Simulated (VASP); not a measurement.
GdTe (space group Fm-3m, No. 225): a cell listed in the Materials Project, as set up for an electronic-structure calculation.

Space group Fm-3m (No. 225). a = 6.226 Å, b = 6.226 Å, c = 6.226 Å, α = 90.00°, β = 90.00°, γ = 90.00°
```json
{"atom": "Gd", "site": "4a", "symmetry": "m-3m", "x": "0.0000", "y": "0.0000", "z": "0.0000"}
{"atom": "Te", "site": "4b", "symmetry": "m-3m", "x": "0.5000", "y": "0.0000", "z": "0.0000"}
```

Bonds are taken as Gd–Te below 3.5 Å. The graph is simplified in the usual way: terminal and isolated atoms are pruned, two-connected atoms become edges.

What net does this leave?

The result is a uninodal 6-connected, three-periodic net: Gd and Te are 6-connected nodes. It is the pcu net, known from NaCl, ReO3 and the B-X framework of perovskite. It is a single net, without interpenetration.

```json
{"node": "Gd and Te", "links": "6", "point symbol": "4¹²·6³", "coordination sequence": "6 18 38 66"}
```

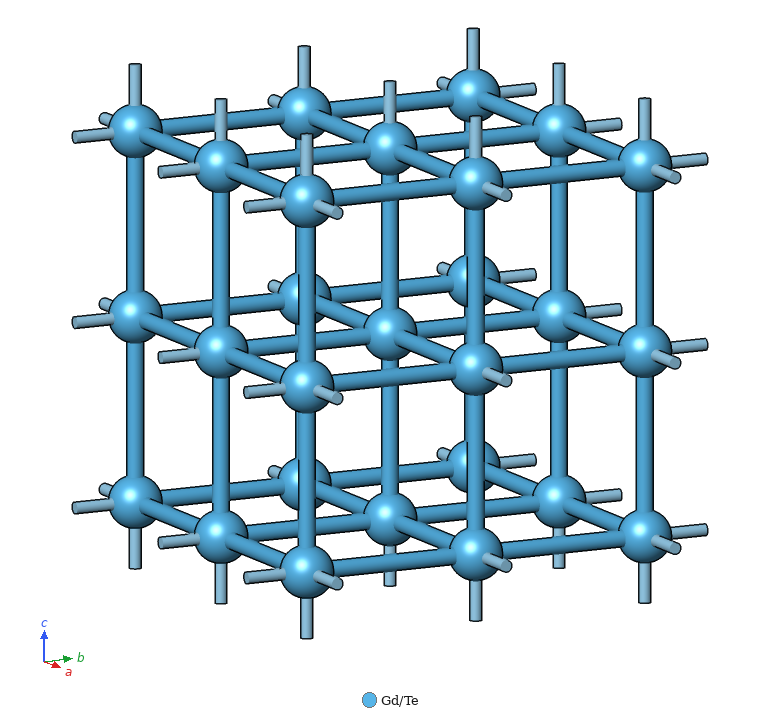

Nodes are coloured by topological kind. Short stubs are edges that leave the cut-out.

Run time: the PBE single point behind this (2 atoms in its input) took 1.8 min of wall time on one MPI rank of Intel Xeon Platinum 8488C (Sapphire Rapids). The command was `mpirun -np 1 vasp_std > vasp.out`. The host was shared, so the time is rough.
